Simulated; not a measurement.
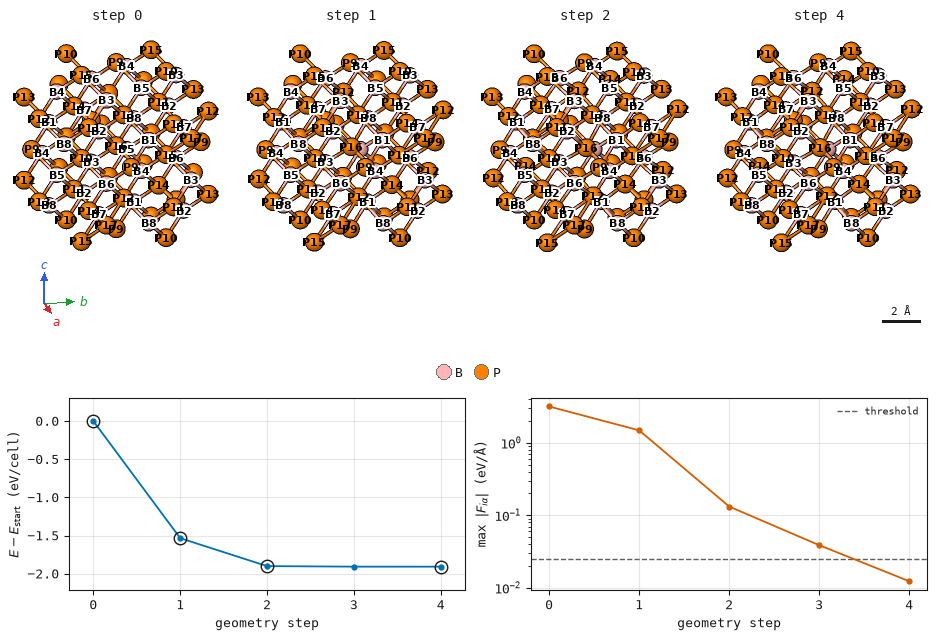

Frames of a relaxation of a defect cell of composition B8P9, marked on the history of the run. A ball-and-stick model of the atoms within 5.8 Å of the atom that moves most (axes of the conventional cell (4 times the calculation's cell) (origin shifted)), seen slightly off an axis. Lengths and directions refer to the drawn axes.

Case: P interstitial, charge +0, atoms relaxed at the host's cell.

Method: DFT PBE, scalar-relativistic, plane waves, PAW. Set-up: plane-wave cutoff 420 eV; k-point mesh 3 × 3 × 3; occupations gaussian; smearing width 0.01 eV; collinear spin; atoms relaxed in a fixed cell; force threshold 0.025 eV/Å; at most 45 steps.

Q: Describe the path.

A: After 4 geometry steps the energy has fallen by 1.908 eV per cell of the calculation. Largest force component: 3.2 eV/Å at the start, 0.012 eV/Å at the end. The largest moves, 0.16 Å, are those of P12, P14, P15 and P16. P16 goes along [1 1 −1]. By element the largest moves are P 0.16 Å, B 0.03 Å. The cell doesn't change. Near-neighbour distances that change, for instance: P12–P17 1.969 → 2.124 Å, B4–P12 1.969 → 1.814 Å, B1–P14 1.969 → 2.044 Å, B1–P13 1.969 → 1.954 Å. Among the angles between lasting bonds that change: P14–B1–P15 109.5° → 116.1°, B1–P14–B2 109.5° → 105.9°, B1–P14–B4 109.5° → 112.8°. The program noted that the starting moments weren't kept. From step 0 to 1: P atoms move most (0.09 Å), energy −1.535 eV per cell of the calculation. From step 1 to 2: P atoms move most (0.08 Å), energy −0.366 eV per cell of the calculation. From step 2 to 4: energy −7.3 meV per cell of the calculation.

| step | E − E(0), meV/atom | largest force component, eV/Å |
| --- | --- | --- |
| 0 | 0.00 | 3.1709 |
| 1 | -90.27 | 1.4856 |
| 2 | -111.81 | 0.1320 |
| 3 | -112.22 | 0.0387 |
| 4 | -112.24 | 0.0123 |

Limits of the set-up: the periodic images lie only 6.4 Å apart, so the values are limited by the cell's size.

The PBE relaxation behind this (17 atoms in its input) took 35 s (wall time) on 4 threads of Arm Neoverse N1, with a peak memory of 0.6 GiB. Command: `dft run input.yaml --threads 4 --pin off --max-ram 8192MiB --backend cpu --events-out ev --progress --plain --runs-dir out`. The machine was shared with other jobs. The program was a development build.
